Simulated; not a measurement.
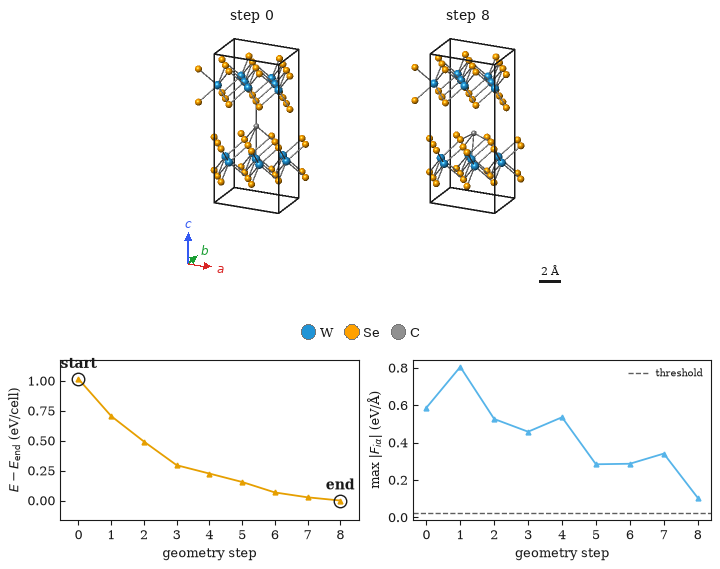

First and last geometry of a relaxation of a defect cell of composition W14CSe28, with the history of the run. Style: ball-and-stick. Shown: the cell of the calculation (origin shifted), slightly off an axis.

Case: C interstitial, charge +0, atoms relaxed at the host's cell.

Method: DFT PBE, scalar-relativistic, plane waves, PAW. Settings: plane-wave cutoff 420 eV; k-point mesh 2 × 2 × 2; occupations gaussian; smearing width 0.01 eV; no spin polarisation; atoms relaxed in a fixed cell; force threshold 0.025 eV/Å; at most 45 steps.

> What do the curves and the structures tell?

The run was cut off at its time limit before it had confirmed the relaxation, so the last structure need not be the relaxed one. Over 8 geometry steps the energy falls by 1.015 eV per cell of the calculation. Largest force component: 0.59 eV/Å at the start, 0.11 eV/Å at the end. The C atom moves most: 0.82 Å roughly along [0 1 −2]. Largest moves by element: C 0.82 Å, Se 0.26 Å, W 0.23 Å. The cell stays as it was. Among the contacts that change: C–Se 2.556 → 3.484 Å, C–W 3.293 → 2.617 Å, C–Se 2.462 → 1.940 Å, C–Se 2.598 → 2.743 Å. Bond angles that change, for instance: Se–C–Se 84.8° → 118.6°, W–Se–C 133.5° → 118.4°, W–Se–C 133.5° → 118.5°.

```
step  E − E(0), meV/atom  largest force component, eV/Å
   0                0.00                         0.5866
   1               -7.21                         0.8053
   2              -12.15                         0.5264
   3              -16.74                         0.4583
   4              -18.37                         0.5356
   5              -20.00                         0.2841
   6              -22.03                         0.2869
   7              -22.98                         0.3412
   8              -23.61                         0.1051
```

Run time: the PBE relaxation behind this (43 atoms in its input) was stopped at its time limit after 32 min of wall time on 4 threads of Arm Neoverse N1, with a peak memory of 7.6 GiB. The command was `dft run input.yaml --threads 4 --pin off --max-ram 10240MiB --backend cpu --events-out ev --progress --plain --runs-dir out`. The machine was shared with other jobs. The program was a development build.
